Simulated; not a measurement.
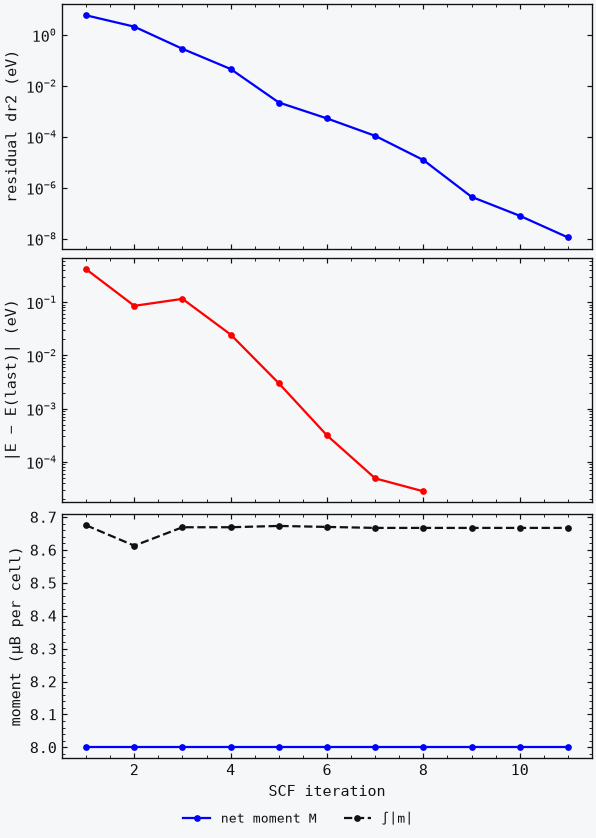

The plot shows the SCF iterations of a calculation: density residual dr2, distance of the Harris–Foulkes energy from its last value, magnetic moments. Energy differences below 3 × 10⁻⁶ eV aren't drawn. dr2 is the charge part; the magnetisation has a residual of its own.

CrI₂ (6 atoms in the cell), run with an electronic-structure code.

```
crystal:
  lattice:
    - [2.0866424737, -3.5045444406, 0.0]
    - [2.0866424737, 3.5045444406, 0.0]
    - [0.0, 0.0, 14.8304307435]
  atoms:
    - { symbol: Cr, position: [0.3360471575, 0.6639528425, 0.8796004342], spin: 4.0 }
    - { symbol: Cr, position: [0.6639528425, 0.3360471575, 0.3796004342], spin: 4.0 }
    - { symbol: I, position: [0.6610653192, 0.3389346808, 0.7708653912] }
    - { symbol: I, position: [0.3389346808, 0.6610653192, 0.2708653912] }
    - { symbol: I, position: [0.9888981209, 0.0111018791, 0.4885341747] }
    - { symbol: I, position: [0.0111018791, 0.9888981209, -0.0114658253] }
basis:
  ecutwfc: 420
  ecutrho_ratio: 4
kpoints:
  mp_grid: { grid: [1, 1, 1] }
hamiltonian:
  xc: pbe
scf:
  occupations: { method: gaussian, width: 0.05 }
  max_iter: 80
output:
  forces: true
  stress: true
magnetization:
  spin_polarized: true
```

Run as:
```bash
dft run input.yaml --threads 4 --pin off --max-ram 7168MiB --backend cpu --events-out ev --progress --plain --runs-dir out
```

Did the calculation converge?

It converged, after 11 iterations. The residual falls at every step.

Read the residual at the first and at the last step drawn.

It starts near 6 and ends near 10⁻⁸ eV.

How do the moments develop?

The net moment stays at 8.0 μB per cell. ∫|m| ends at 8.7 μB.

Is anything amiss with this input?

The input holds a fault (one k-point for a small cell). The SCF closed all the same, which doesn't make the results meaningful for the real system.
